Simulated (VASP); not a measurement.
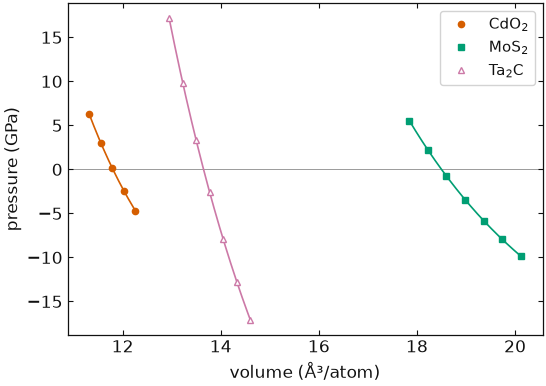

The plot gives the computed pressure against volume, with one curve for each compound, for CdO₂, MoS₂ and Ta₂C (all in space group P-3m1 (No. 164)).

Calculation (VASP 6.6.1): plane-wave DFT, no spin polarisation; energies at scaled volumes of the given cell, shape and fractions fixed, counted from the fit's minimum, third-order Birch-Murnaghan fit. Level: PBEsol.

- occupations: Fermi–Dirac
- smearing width: 0.05 eV
- potentials: VASP PAW PBE potentials, recommended
- wave cutoff: 520 eV

Settings that differ: CdO2: k mesh 8×8×6; MoS2: k mesh 9×9×4; Ta2C: k mesh 10×10×6.

Question: Order the curves by fitted equilibrium volume, smallest first.

Answer: CdO₂ 11.821, Ta₂C 13.651, MoS₂ 18.508 Å³/atom.

Question: Order the curves by fitted bulk modulus, smallest first.

Answer: CdO₂ 134.4, MoS₂ 141.4, Ta₂C 291.3 GPa.

Question: For CdO₂: how does the pressure vary with volume?

Answer: It falls from 6.29 GPa at volume 11.32 Å³/atom to −4.70 GPa at 12.26 Å³/atom, and changes sign near 11.80 Å³/atom.

Question: For MoS₂: what does the pressure do across the range?

Answer: It falls from 5.55 GPa at volume 17.84 Å³/atom to −9.87 GPa at 20.12 Å³/atom, and changes sign near 18.50 Å³/atom.

Limits of the calculation: the atomic fractions, and in a volume scan the shape, are frozen while scaling, which makes layered, chain and framework solids too stiff.

Wall time of the runs with 3 atoms in the input: PBEsol equation of state (20 runs), 20 s to 4 min each; PBEsol single point (2 runs), 30 to 42 s each. They ran on one MPI rank of Intel Xeon 6975P-C (Granite Rapids) or Intel Xeon Platinum 8488C (Sapphire Rapids). Launch command: `mpirun -np 1 vasp_std > vasp.out`. Each time covers all that its run computed. The hosts were shared with other jobs.
